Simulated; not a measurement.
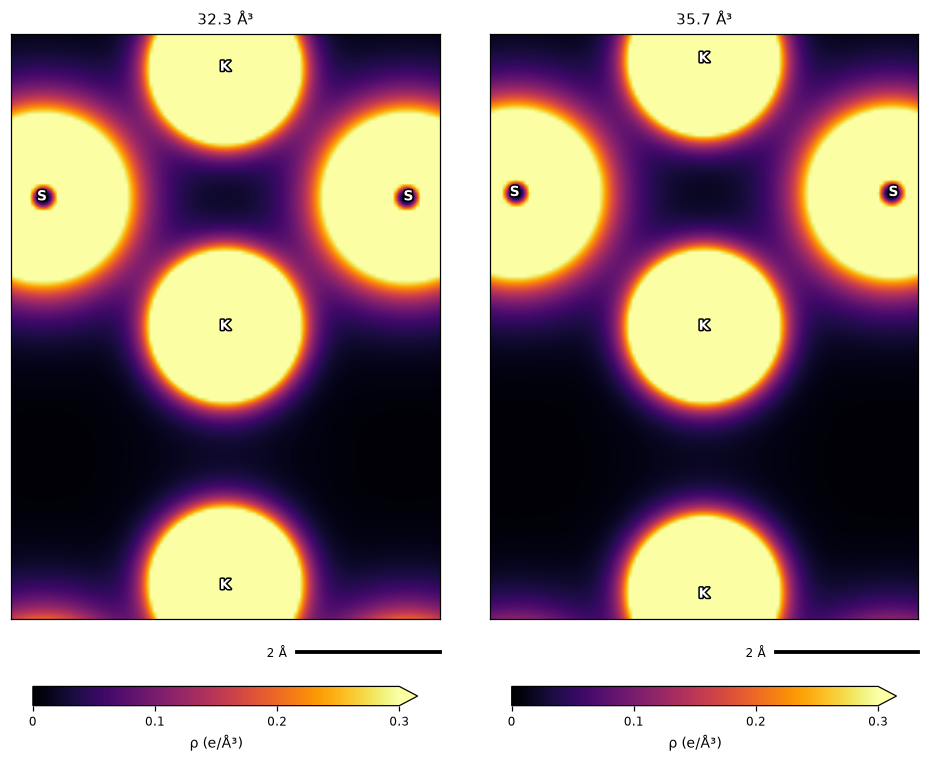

K2S. The valence electron density of cells scaled evenly to different volumes (given per atom above each panel), on the (11̄0) plane of each (indices in the axes of the cell below), at one length scale and on one colour scale.

Theory: DFT, PBEsol, PAW with the program's default frozen-core files, scalar-relativistic.

Core electrons are frozen (PAW), and the valence fields are smoothed inside the atomic spheres.

The largest cell:

```
CELL_PARAMETERS angstrom
0.00000 3.76798 3.76798
3.76798 0.00000 3.76798
3.76798 3.76798 0.00000
ATOMIC_POSITIONS crystal
K 0.25000 0.25000 0.25000
K 0.75000 0.75000 0.75000
S 0.00000 0.00000 0.00000
```

| volume (Å³/atom) | K–S contact in the plane (Å) | ρ at its midpoint (e/Å³) | pressure (GPa) | gap on the mesh (eV) | 
| --- | --- | --- | --- | --- |
| 32.30 | 3.157 | 0.117 | 0.4 | 2.40 | 
| 33.31 | 3.190 | ? | ? | ? | 
| 35.66 | 3.263 | 0.099 | −1.3 | 2.16 | 

**What values belong in the row with question marks?**

Over the known rows ln ρ falls by 1.58 per Å of K–S distance (the line through the two), which gives 0.111 e/Å³ at 3.190 Å; the calculation gives 0.111 e/Å³. For the pressure, a straight line in volume between the neighbouring rows gives −0.1 GPa; the calculation gives −0.2. For the gap on the mesh, a straight line in volume between the neighbouring rows gives 2.33 eV; the calculation gives 2.32.

Cost: 3 timed runs behind this (inputs of 3 atoms) needed 2.7 to 3.3 s of wall time each, on one thread of Intel Xeon Platinum 8488C (Sapphire Rapids). Launch command: `dft run input.yaml --threads 1 --pin off --max-ram 4096MiB --backend cpu --events-out ev --progress --plain --runs-dir out`. The hosts were shared with other jobs. The program was a development build.
